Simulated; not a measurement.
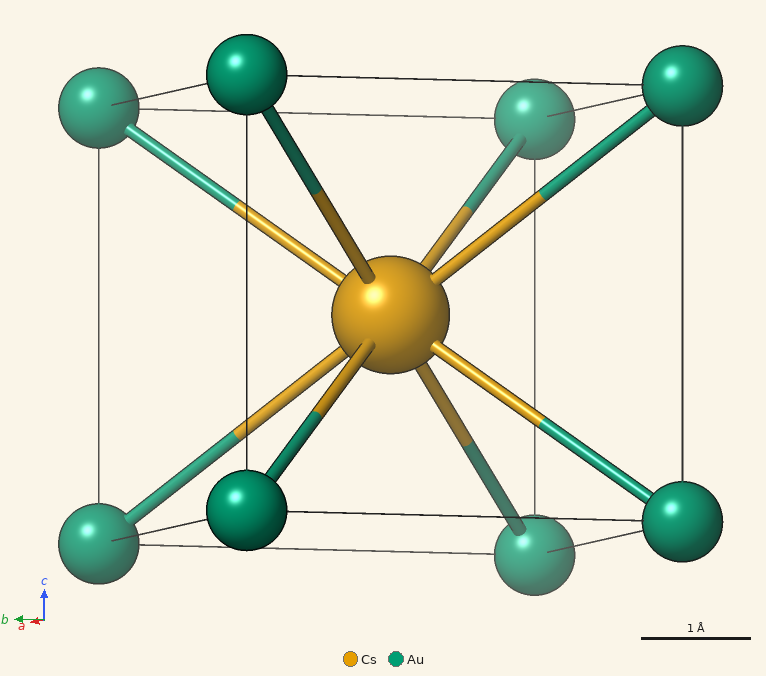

View from a general direction, drawn as a ball-and-stick model. The conventional unit cell is outlined; an atom on or near a face, edge or corner is repeated at each equivalent position.

CsAu, space group P4/mmm (No. 123), a = 4.26 Å, b = 4.26 Å, c = 4.05 Å, α = 90.00°, β = 90.00°, γ = 90.00°.

Level of theory and settings: unnamed code, DFT LDA, scalar-relativistic, plane waves, PAW, an energy cutoff of 420 eV, k-points on a 6×6×6 grid, Gaussian smearing of 0.05 eV, no spin polarisation.

### Classify it as metallic or gapped, with the value.

A semiconductor at this level, with a gap of 0.77 eV on the k-mesh (the true edges may lie between mesh points, so the gap can be somewhat smaller).

### Which way would the volume go on relaxing?

The computed pressure is -1.7 GPa (stretched: it would shrink).

Source of the structure: a measured structure from the Crystallography Open Database. The cell was then strained or its atoms displaced on purpose. It went into a calculation with the program.

Cost: the LDA single point behind this (2 atoms in its input) took 3.6 s on one thread of Arm Neoverse V1, with a peak memory of 0.34 GiB. The command was `dft run input.yaml --threads 1 --pin off --max-ram 2560MiB --backend cpu --events-out ev --progress --plain --runs-dir out`. The host was shared with other jobs. The program was a development build.
